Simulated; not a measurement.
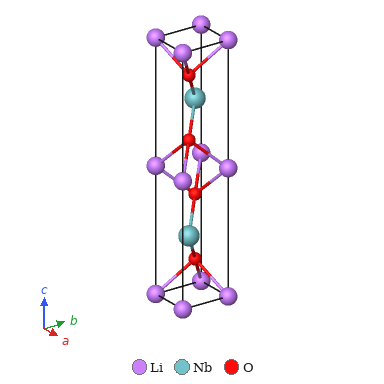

System: LiNbO₂, space group P6_3/mmc (No. 194). The picture shows the cell.

The given structure:
```xyz
8
Lattice="2.8921 0.0000 0.0000 -1.4461 2.5047 0.0000 0.0000 0.0000 10.3930" Properties=species:S:1:pos:R:3 pbc="T T T"
Li    0.0000    0.0000    0.0000
Li    0.0000    0.0000    5.1965
Nb    0.0000    1.6698    7.7948
Nb    1.4461    0.8349    2.5983
O     0.0000    1.6698    1.2823
O     0.0000    1.6698    3.9142
O     1.4461    0.8349    6.4789
O     1.4461    0.8349    9.1107
```

Method: Born effective charges by linear response at the zone centre, in units of the proton charge, Cartesian axes of the given cell; DFT, PBEsol, plane waves, PAW. Level: PBEsol, no spin polarisation.

- periodic directions: 3
- potentials: PAW
- wave cutoff: 420 eV
- k mesh: 9×9×2

What does the calculation give for the mean Born effective charge of each atom? The cases: Li 1; Li 2; Nb 1; Nb 2; O 1; O 2; O 3; O 4.

Nb 1 and Nb 2 share the largest size, 2.15 e, and the charges add up to 0.00 e. Nb 1 and Nb 2 are equally anisotropic; for Nb 1: its diagonal components run from 1.39 to 2.53 e.

```json
{"atom": "Li 1", "mean Born effective charge (e)": "1.32", "Born charge xx (e)": "1.116", "Born charge zz (e)": "1.736"}
{"atom": "Li 2", "mean Born effective charge (e)": "1.32", "Born charge xx (e)": "1.116", "Born charge zz (e)": "1.736"}
{"atom": "Nb 1", "mean Born effective charge (e)": "2.15", "Born charge xx (e)": "2.531", "Born charge zz (e)": "1.391"}
{"atom": "Nb 2", "mean Born effective charge (e)": "2.15", "Born charge xx (e)": "2.531", "Born charge zz (e)": "1.391"}
{"atom": "O 1", "mean Born effective charge (e)": "-1.74", "Born charge xx (e)": "-1.824", "Born charge zz (e)": "-1.564"}
{"atom": "O 2", "mean Born effective charge (e)": "-1.74", "Born charge xx (e)": "-1.824", "Born charge zz (e)": "-1.564"}
{"atom": "O 3", "mean Born effective charge (e)": "-1.74", "Born charge xx (e)": "-1.824", "Born charge zz (e)": "-1.564"}
{"atom": "O 4", "mean Born effective charge (e)": "-1.74", "Born charge xx (e)": "-1.824", "Born charge zz (e)": "-1.564"}
```

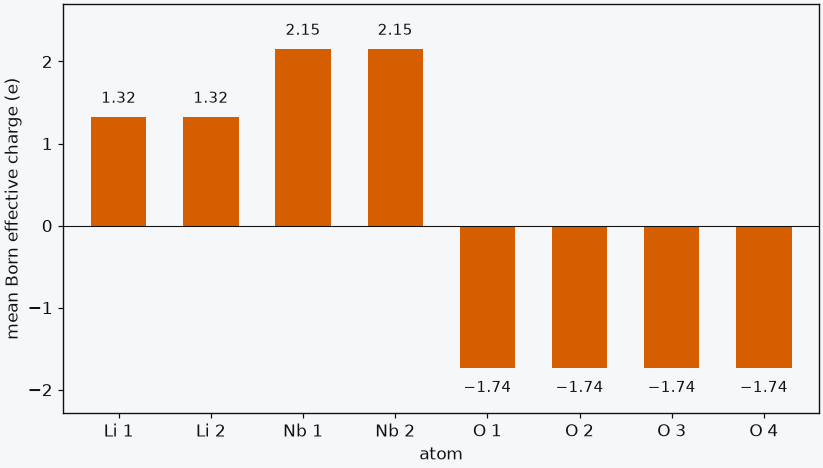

Keep in mind: response not fully shown to be converged on the k mesh.

Cost: the PBEsol phonon run behind this took 75 s of wall time on 4 threads of Arm Neoverse V2, with a peak memory of 0.89 GiB. Launch command: `dft run input.yaml --threads 4 --pin off --max-ram 6451MiB --backend cpu --events-out ev --progress --plain --runs-dir out`. The host was shared, so the time is rough. The program was a development build.
